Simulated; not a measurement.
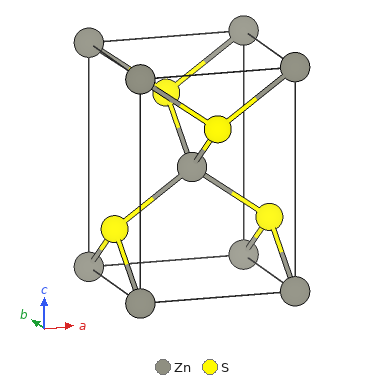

System: ZnS, space group F-43m (No. 216). The picture shows the cell.

The given structure:
```
CELL_PARAMETERS angstrom
0.00000 -2.70465 -2.70465
0.00000 2.70465 -2.70465
5.40930 0.00000 0.00000
ATOMIC_POSITIONS crystal
Zn 0.50000 0.50000 0.50000
Zn 0.00000 0.00000 0.00000
S 0.00000 0.50000 0.25000
S 0.50000 0.00000 0.75000
```

Displacement pattern for amplitude 1 (x, y, z for each atom, in the order of the cell):
| atom | x | y | z |
| --- | --- | --- | --- |
| Zn1 | 0.00 | −0.22 | −0.22 |
| Zn2 | 0.00 | 0.22 | 0.22 |
| S3 | 0.00 | 0.71 | 0.71 |
| S4 | 0.00 | −0.71 | −0.71 |

How it was computed, with an electronic-structure code: a normal mode of the cell frozen into a crystal at growing amplitude, by plane-wave density functional theory with PAW datasets, free energies less that of the undisturbed cell; scalar-relativistic. Level: PBE, no spin polarisation.

wave cutoff 420 eV; k mesh 8×8×6; occupations Gaussian; smearing width 0.05 eV; k shift (0, 0, 0) (mesh steps); start as given.

The points at mode amplitude −0.225, −0.075, 0.15 and 0.3 follow from computed ones by symmetry.

Describe the result: the energy change against mode amplitude. The mode amplitude takes the values −0.3000, −0.2250, −0.1500, −0.0750, 0.0000, 0.0375, 0.0750, 0.1125, 0.1500, 0.1875, 0.2250, 0.2625, 0.3000 Å.

The energy rises on both sides of the starting structure, which is therefore the lowest of these points. The energy change is 1255.6 meV/cell at mode amplitude −0.3000 Å and 1255.6 meV/cell at 0.3000 Å; the lowest computed point is at mode amplitude 0.0000 Å (0.0 meV/cell), in a single well. The harmonic force constant k (E = k x²/2 near the start) is 26 eV/Å². The phonon wavenumber is 303 cm⁻¹.

| mode amplitude, largest move (Å) | energy change (meV/cell) |
| --- | --- |
| −0.3000 | 1255.6 |
| −0.2250 | 684.8 |
| −0.1500 | 297.5 |
| −0.0750 | 73.4 |
| 0.0000 | 0.0 |
| 0.0375 | 18.3 |
| 0.0750 | 73.4 |
| 0.1125 | 166.0 |
| 0.1500 | 297.5 |
| 0.1875 | 469.7 |
| 0.2250 | 684.8 |
| 0.2625 | 945.7 |
| 0.3000 | 1255.6 |

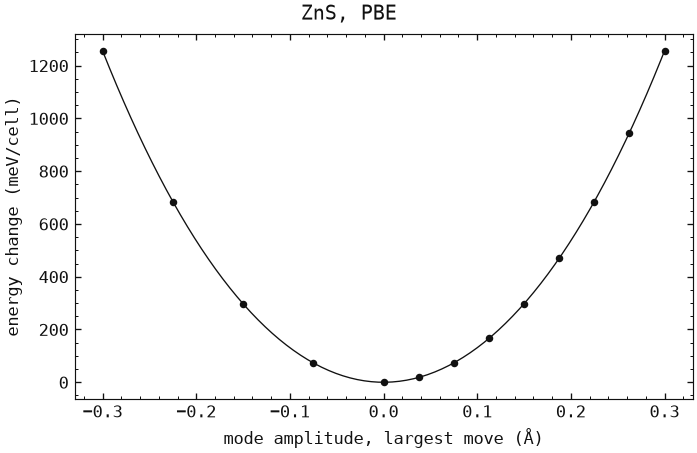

Caveats: reference crystal is not relaxed.

Time and hardware: 9 of the runs behind this (PBE single point; inputs of 4 atoms) took 7.6 to 13 s of wall time each (median 9.7 s), on 2 threads of Arm Neoverse V1. Launch command: `dft run input.yaml --threads 2 --pin off --max-ram 5120MiB --backend cpu --events-out ev --progress --plain --runs-dir out`. The hosts were shared with other jobs. The program was a development build.
